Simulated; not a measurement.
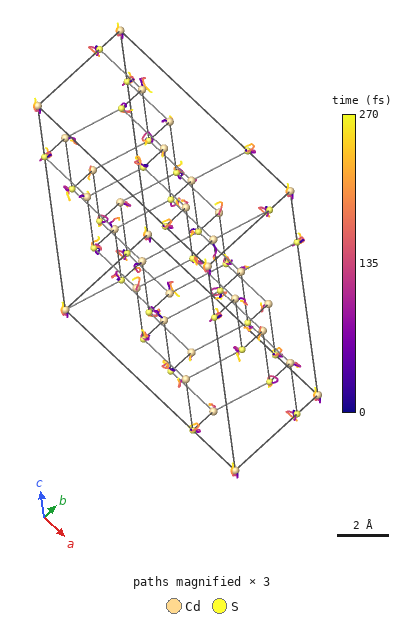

A Born-Oppenheimer molecular dynamics run of a 32-atom cell of CdS (set up in F-43m), 270 fs long. Lines trace each atom's path, coloured by time; spheres stand at the starting positions. The excursions are magnified 3 times. Seen slightly off an axis in the simulation cell.

All numbers below come from DFT PBEsol, scalar-relativistic, plane waves, PAW. Run with plane-wave cutoff 420 eV; k-point mesh 2 × 2 × 2; Fermi-Dirac smearing 0.02 eV; Langevin thermostat (NVT); set temperature 150 K; time step 3 fs; friction 0.02 per fs.

Input file:
```yaml
crystal:
  lattice:
    - [-5.8241960529, 5.8241960529, -5.8241960529]
    - [5.8241960529, -5.8241960529, -5.8241960529]
    - [-5.8241960529, -5.8241960529, 5.8241960529]
  atoms:
    - { symbol: Cd, position: [0.5, 0.25, 0.25] }
    - { symbol: Cd, position: [0.25, 0.25, 0.5] }
    - { symbol: Cd, position: [0.0, 0.25, 0.75] }
    - { symbol: Cd, position: [0.75, 0.0, 0.25] }
    - { symbol: Cd, position: [0.75, 0.25, 0.0] }
    - { symbol: Cd, position: [0.5, 0.0, 0.5] }
    - { symbol: Cd, position: [0.25, 0.0, 0.75] }
    - { symbol: Cd, position: [0.0, 0.75, 0.25] }
    - { symbol: Cd, position: [1.0, 1.0, 1.0] }
    - { symbol: Cd, position: [0.75, 0.75, 0.5] }
    - { symbol: Cd, position: [0.5, 0.75, 0.75] }
    - { symbol: Cd, position: [0.25, 0.5, 0.25] }
    - { symbol: Cd, position: [0.25, 0.75, 0.0] }
    - { symbol: Cd, position: [0.0, 0.5, 0.5] }
    - { symbol: Cd, position: [0.75, 0.5, 0.75] }
    - { symbol: Cd, position: [0.5, 0.5, 0.0] }
    - { symbol: S, position: [0.5, 0.0, 0.25] }
    - { symbol: S, position: [0.25, 0.0, 0.5] }
    - { symbol: S, position: [0.0, 0.0, 0.75] }
    - { symbol: S, position: [0.75, 0.75, 0.25] }
    - { symbol: S, position: [0.75, 0.0, 0.0] }
    - { symbol: S, position: [0.5, 0.75, 0.5] }
    - { symbol: S, position: [0.25, 0.75, 0.75] }
    - { symbol: S, position: [0.0, 0.5, 0.25] }
    - { symbol: S, position: [0.0, 0.75, 0.0] }
    - { symbol: S, position: [0.75, 0.5, 0.5] }
    - { symbol: S, position: [0.5, 0.5, 0.75] }
    - { symbol: S, position: [0.25, 0.25, 0.25] }
    - { symbol: S, position: [0.25, 0.5, 0.0] }
    - { symbol: S, position: [0.0, 0.25, 0.5] }
    - { symbol: S, position: [0.75, 0.25, 0.75] }
    - { symbol: S, position: [0.5, 0.25, 0.0] }
basis:
  ecutwfc: 420
kpoints:
  mp_grid: { grid: [2, 2, 2], shift: [0.5, 0.5, 0.5] }
hamiltonian:
  xc: pbesol
scf:
  occupations: { method: fermi_dirac, width: 0.02 }
  lower_state_search: "off"
  convergence: { dr2_threshold: 1.0e-07 }
output:
  forces: true
  stress: true
md:
  timestep: 3.0
  n_steps: 90
  ensemble: nvt_langevin
  temperature: 150.0
  initial_velocities: maxwell_boltzmann
  seed: 15695
  friction: 0.02
```

Run as
```bash
dft run input.yaml --threads 4 --pin off --max-ram 9216MiB --backend cpu --events-out ev --progress --plain --runs-dir out
```

### How do the atoms move?

Root-mean-square distances from the starting positions over the second half, with the common drift of all atoms taken out: Cd 0.13 Å, S 0.11 Å. That is small against the typical shortest distance between atoms in the first frame, about 2.5 Å: the atoms vibrate about their sites and the arrangement holds. The mean temperature in the second half is 122 K (standard deviation 11 K). The potential energy in the second half lies on average 15.3 meV per atom above the first frame. The mean pressure there is 0.1 GPa.

Cost: 8.1 min on 4 threads of AMD EPYC 9R45 96-Core Processor (Zen 5) (shared host), peak memory 3.9 GiB.
